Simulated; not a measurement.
The calculation's input:

```
crystal:
  lattice:
    - [0.0, 0.0, -3.1543677052]
    - [-3.1543677052, 0.0, 0.0]
    - [1.5771838526, 4.7315515579, 1.5771838526]
  atoms:
    - { symbol: W, position: [0.6666666667, 0.6666666667, 0.3333333333] }
    - { symbol: W, position: [0.0, 0.0, 0.0] }
    - { symbol: W, position: [0.3333333333, 0.3333333333, 0.6666666667] }
basis:
  ecutwfc: 420
kpoints:
  mp_grid: { grid: [14, 14, 14] }
hamiltonian:
  xc: pbesol
scf:
  occupations: { method: gaussian, width: 0.1 }
output:
  forces: true
  stress: true
  eigenvalues: true
  write_density: true
  write_potential: true
  elf: true
  volumetric_format: npy
relax:
  adjacent_minimum: "off"
  f_tol: 0.015
  max_steps: 60
  cell: { stress_tol: 0.15 }
```

Launched as:

```sh
dft run input.yaml --threads 1 --pin off --max-ram 2560MiB --backend cpu --events-out ev --progress --plain --runs-dir out
```

The fields are those of the relaxed geometry.

Space group Im-3m; a cell that goes back to a database of computed crystals (as listed there, or changed since), not necessarily the ambient phase.

Theory: DFT PBEsol, scalar-relativistic, plane waves, PAW.

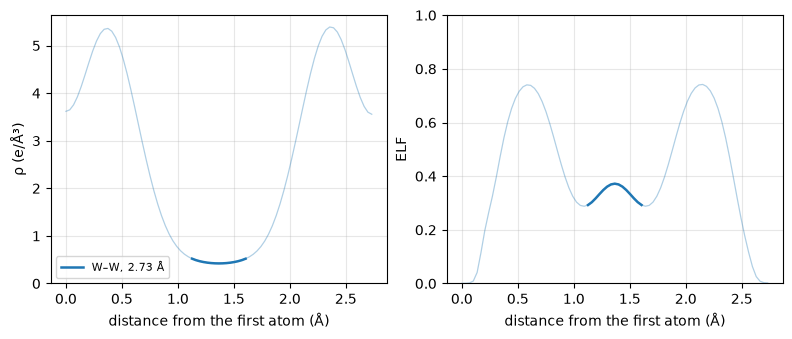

W. Valence pseudo-density and ELF along straight lines between neighbouring atoms. Thin, pale parts lie inside the atomic spheres.

The density is the valence pseudo-density of a PAW calculation; it isn't the true density close to the nuclei.

### What can be read from the curves?

W–W (2.73 Å): ρ is about 0.42 e/Å³ halfway; the ELF is about 0.35 at the midpoint.

The PBEsol cell relaxation behind this (3 atoms in its input) took 62 s of wall time on one thread of AMD EPYC 7R43 (Zen 3), with a peak memory of 0.57 GiB. The host was shared, and the program was a development build.
